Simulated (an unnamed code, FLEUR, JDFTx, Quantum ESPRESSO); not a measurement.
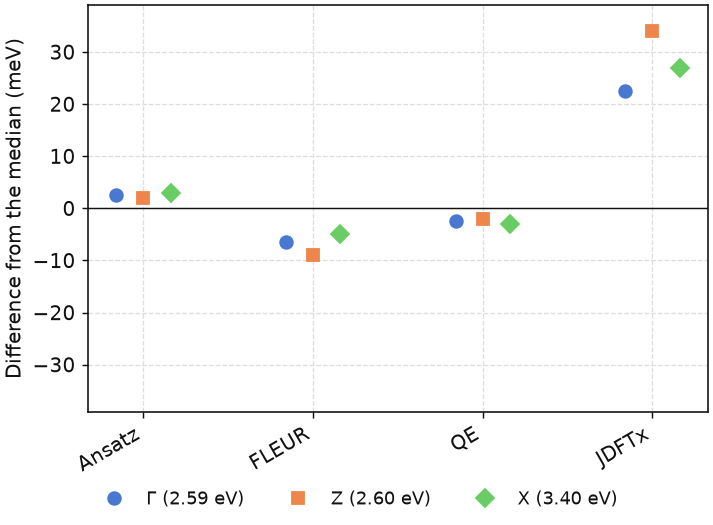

Direct gap at each named k point, for anatase TiO$_{2}$, space group I4_1/amd (No. 141), 6 atoms in the primitive cell; a = 3.784 Å, c = 9.515 Å (tetragonal axes). Four programs ran PBE (no spin polarisation, no spin-orbit coupling) on the same cell and 10×10×10 k mesh. The plot shows each result less the median of the plane-wave and all-electron runs, which the legend gives. In reduced coordinates of the cell that was run, Z is (0.5, 0.5, −0.5) and X is (−0.5, 0.5, 0). The cell is at 5 GPa in the unnamed code. The smallest gap over all k points computed is less than these values: 2.14 eV in the unnamed code, from the valence top at a point off the named ones to the conduction bottom at Γ.

Question: How well do the programs agree?

Answer: The plane-wave and all-electron programs (unnamed code, Quantum ESPRESSO, FLEUR and JDFTx) agree within 43 meV at these points.

```
         program          kind  valence electrons  Γ (eV)  Z (eV)  X (eV)
         unnamed   plane waves                 48   2.597   2.605   3.404
           FLEUR  all-electron                  –   2.588   2.594   3.396
Quantum ESPRESSO   plane waves                 48   2.592   2.601   3.398
           JDFTx   plane waves                 48   2.617   2.637   3.428
```

Settings. Unnamed-code PAW, 420 eV cutoff, Fermi-Dirac smearing of 0.05 eV (unnamed code). all-electron, Fermi-Dirac smearing of 0.05 eV (FLEUR). SSSP 1.3 efficiency PBE, 748 eV cutoff, Fermi-Dirac smearing of 0.05 eV (Quantum ESPRESSO). PseudoDojo-SR-PBE-0.5-standard, 1143 eV cutoff, Fermi-Dirac smearing of 0.05 eV (JDFTx 1.7.0 (patched build)).

LDA, GGA and most meta-GGA functionals understate gaps.

Wall times with 6 atoms in the input: PBE single point in the unnamed code, 6.5 s on 2 threads. The hosts were shared with other jobs. The unnamed code was a development build. Quantum ESPRESSO was version 7.5.
